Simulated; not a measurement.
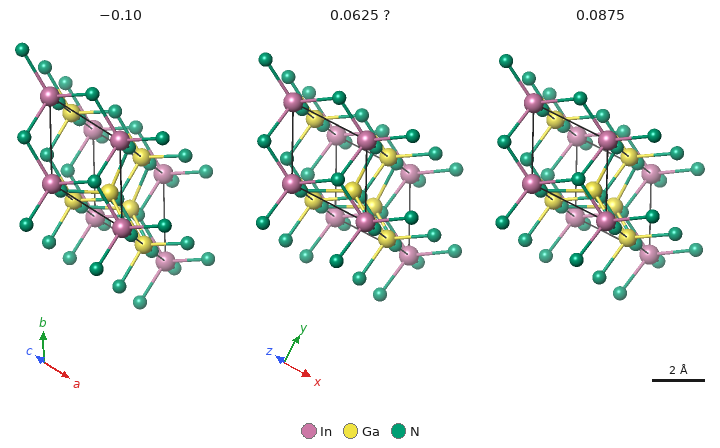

Energy scan for a crystal of InGa₃N₄ (P3m1), in which the cell is strained in shear in the xy plane, with the atoms kept at their fractional coordinates. x, y and z are the Cartesian axes of the input. A ball-and-stick model of the cell of the calculation, repeated 1 × 1 × 1 with one cell outlined, seen along the c axis, with a slight tilt.

The calculation used DFT PBEsol, scalar-relativistic, plane waves, PAW. Set-up: plane-wave cutoff 420 eV; k-point mesh 12 × 12 × 4; occupations gaussian; smearing width 0.05 eV; no spin polarisation. Energies (free energies at the smearing named) are counted from the relaxed crystal.

| engineering shear strain | E − E(ref) (meV/atom) |
| --- | --- |
| −0.1000 | 50.7 |
| −0.0500 | 12.6 |
| 0.0000 | 0.0 |
| 0.0125 | 0.8 |
| 0.0250 | 3.2 |
| 0.0375 | 7.1 |
| 0.0625 | ? |
| 0.0750 | 28.5 |
| 0.0875 | 38.8 |

Question: Fill in the missing row.

Answer: A straight line between the two neighbours gives 21.4 meV/atom. A cubic through the four nearest rows (0.0250, 0.0375, 0.0750, 0.0875) gives, with Lagrange weights, (−0.2000)(3.2) + (0.5000)(7.1) + (1.0000)(28.5) + (−0.3000)(38.8) = 19.8 meV/atom. The calculation gives 19.7 meV/atom, so the cubic is 0.1 meV/atom too high and the straight line 1.7 meV/atom too high, as the curve bends upwards here.

The whole profile:

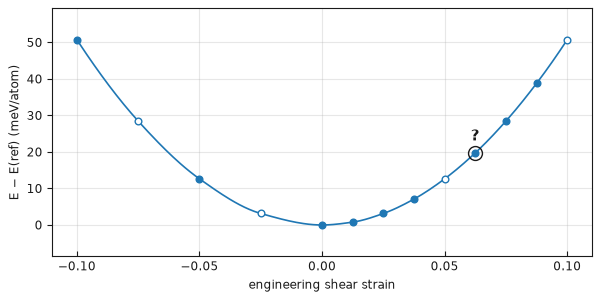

Time and hardware: 9 of the runs behind this (PBEsol single point; inputs of 8 atoms) took 19 to 22 s of wall time each (median 20 s), on 2 threads of AMD EPYC 9R45 (Zen 5) or Arm Neoverse V1. Launch command: `dft run input.yaml --threads 2 --pin off --max-ram 5120MiB --backend cpu --events-out ev --progress --plain --runs-dir out`. The hosts were shared with other jobs. The program was a development build.
